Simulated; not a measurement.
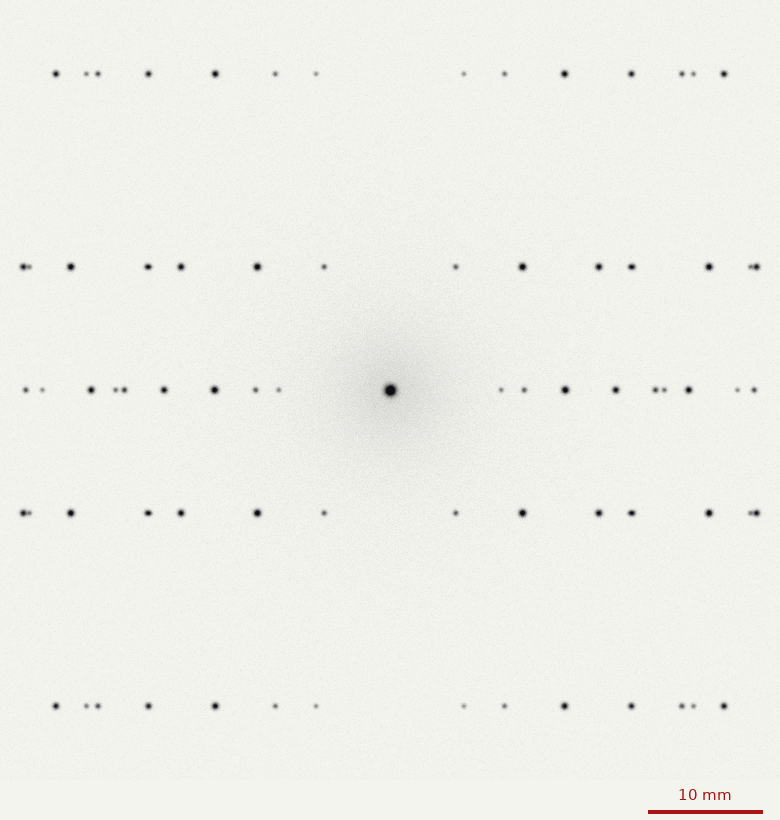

Simulated X-ray rotation photograph: Cu Kα radiation (λ = 1.5418 Å), cylindrical film of radius 30.0 mm unrolled, rotation axis vertical and normal to the beam, kinematic intensities without Lorentz or polarisation factors, the film spanning ±63° about the beam; spots down to d = 1.41 Å.

Q: Measure the layer lines and find the identity period along the axis.

A: The first layer line lies 10.9 mm from the equator, so tan ν = 0.363, sin ν = 0.341 and the period is λ/sin ν = 4.52 Å. Further lines follow at 28.0 mm.

The crystal is SrAl2H2, space group P-3m1 (No. 164), a = 4.522 Å, c = 4.718 Å (hexagonal axes). Structure: the geometry relaxed with the program, DFT, PAW plane waves, pbe.

Q: About which axis was it rotated?

A: About [100] (or an equivalent direction), whose length in the conventional cell is 4.522 Å.

The run behind this (5 atoms in its input) took 36 s (wall time) on 2 threads (processor not recorded). Launch command: `dft run input.yaml --threads 2 --pin off --max-ram 3584MiB --backend cpu --events-out ev --progress --plain --runs-dir out`. The program was a development build.
